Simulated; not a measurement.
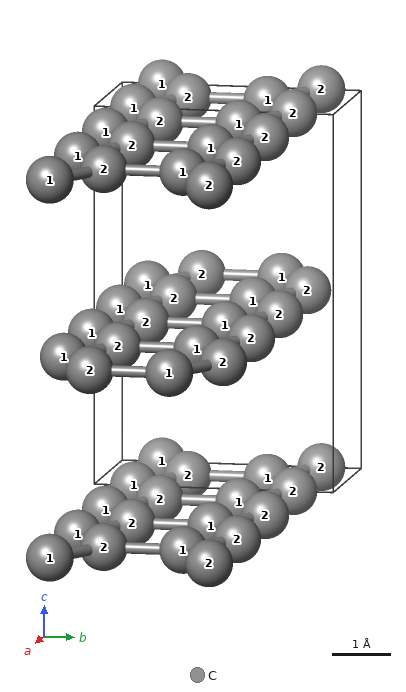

This is a symmetric starting cell of C. A ball-and-stick model of the conventional cell (4 times the calculation's cell), repeated 4 × 1 × 1 with one cell outlined, seen slightly off an axis. Lengths and directions refer to the drawn axes.

Method: DFT PBEsol, scalar-relativistic, plane waves, PAW. Settings: plane-wave cutoff 420 eV; k-point mesh 14 × 14 × 14; occupations gaussian; smearing width 0.02 eV; no spin polarisation.

Now this is done to it. The cell is strained by +8.6 % along b, +7.4 % along c, −1.0 % along a (volume +15.3 %) and atoms are displaced by 0.11 Å relative to the cell: C1 0.11 Å along −b. No relaxation follows. The starting cell wasn't computed here and needn't be at equilibrium, so the pressure needn't be due to the change alone.

Input
```yaml
crystal:
  lattice:
    - [0.0, 2.30915628, 3.59434584]
    - [1.21524108, 0.0, 3.59434584]
    - [1.21524108, 2.30915628, 0.0]
  atoms:
    - { symbol: C, position: [0.1431627127, 0.8568372873, 0.1431627127] }
    - { symbol: C, position: [0.8568372873, 0.1431627127, 0.8568372873] }
basis:
  ecutwfc: 420
kpoints:
  mp_grid: { grid: [14, 14, 14] }
hamiltonian:
  xc: pbesol
scf:
  occupations: { method: gaussian, width: 0.02 }
output:
  forces: true
  stress: true
  eigenvalues: true
```

Q: What does the calculation give for the changed structure?

A: The pressure is −15.5 GPa (not all of it need come from the change, since the unchanged cell can be under pressure at this level too). The principal stresses (compression positive) are 2.0 GPa along a, 0.1 GPa along c, −48.5 GPa along b. The largest forces, 8.3 eV/Å, act on C1 and C2; on C1 it points along +b. The forces point straight back along the displacements (cosine −1.00). Near-neighbour distances before and after: C–C 1.418 → 1.322 to 1.565 Å. The space group stays Fmmm (No. 69).

The changed structure in the same view:

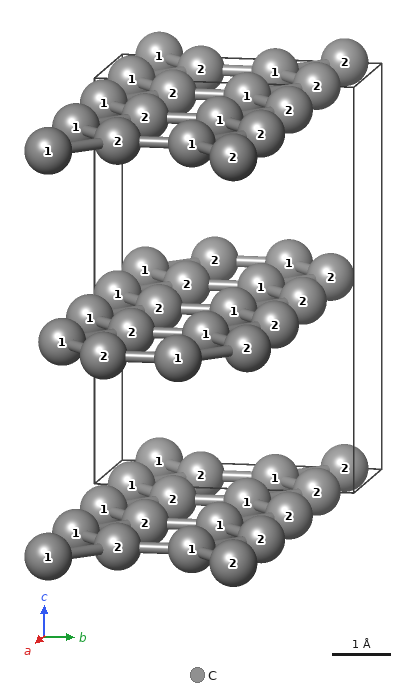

Time and hardware: the PBEsol single point behind this (2 atoms in its input) needed 6.5 s (wall time) on one thread (processor not recorded). The program was a development build.
